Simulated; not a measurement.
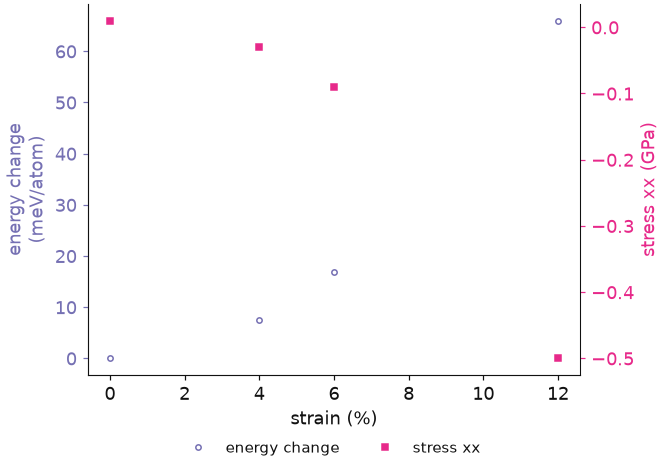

The figure shows the energy change and stress xx against strain for Si₇Ge, space group P-43m (No. 215).

Cell as given: a = 5.501 Å, b = 5.501 Å, c = 5.501 Å, α = 90.00°, β = 90.00°, γ = 90.00°; 8 atoms.

How it was computed, with an electronic-structure code: energy, stress and cell of a relaxed crystal along a series of strains, atoms and what the cell freedom names relaxed within the symmetry; stress is positive in compression; plane waves with PAW datasets, Γ-centred k mesh; energies extrapolated to zero smearing. Level: PBE, no spin polarisation.

- wave cutoff: 420 eV
- k mesh: 8×8×8
- occupations: Gaussian
- smearing width: 0.02 eV
- strain kind: shear ca
- cell freedom: cell held, c moved along a by strain times its height

The points at strain 2 % and 8 % are left out of the plot. What values does the calculation give there?

```csv
strain (%),energy change (meV/atom),stress xx (GPa)
2,1.88,0.00
8,29.93,-0.18
```

Caveats: a crossing between the sampled k points may be missed; the gap is small or closes, and spin-orbit coupling could change it; narrow smearing for a metal.

Wall-clock times with 8 atoms in the input: PBE single point, 4 s; PBE relaxation (5 runs), 49 to 66 s each. They ran on 2 threads of Intel Xeon 6975P-C (Granite Rapids). Each time covers all that its run computed. The hosts were shared, so the times are rough. The program was a development build.
